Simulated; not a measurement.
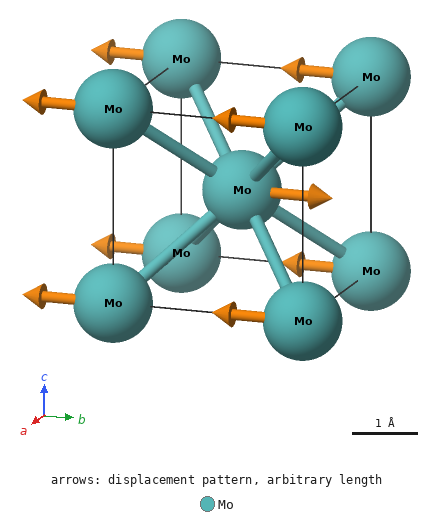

The lowest mode of a crystal of Mo, space group Im-3m (No. 229), at the zone centre of a doubled cell. The orange arrows are the displacements of the atoms (eigenvector over the root of the mass), of arbitrary overall length and sign. The picture is a ball-and-stick view of the conventional cell, seen slightly off an axis. Lengths and directions refer to the drawn axes.

Method: DFT PBE, scalar-relativistic, plane waves, PAW. Set-up: plane-wave cutoff 420 eV; k-point mesh 16 × 16 × 16; occupations gaussian; smearing width 0.15 eV; no spin polarisation.

### Is the structure stable against all modes at this point?

Yes: this softest mode has a real frequency, and so have all others here. That speaks for this wave vector alone: the rest of the zone isn't judged here. This is a triply degenerate mode (one member of the set is drawn) at 4.81 THz, the only level (the three translations aside). All motion is along b; atoms of one kind move against one another, with no net shift of their sublattice. It changes sign from one half of the doubled cell to the other: it belongs to the zone boundary, q = (1/2, 1/2, 1/2) in the reciprocal vectors of the undoubled cell.

The PBE phonon run behind this took 48 s of wall time on 2 threads of Intel Xeon Platinum 8259CL (Skylake/Cascade Lake), with a peak memory of 0.6 GiB. Launch command: `dft run input.yaml --threads 2 --pin off --max-ram 5120MiB --backend cpu --events-out ev --progress --plain --runs-dir out`. The host was shared, and the program was a development build.
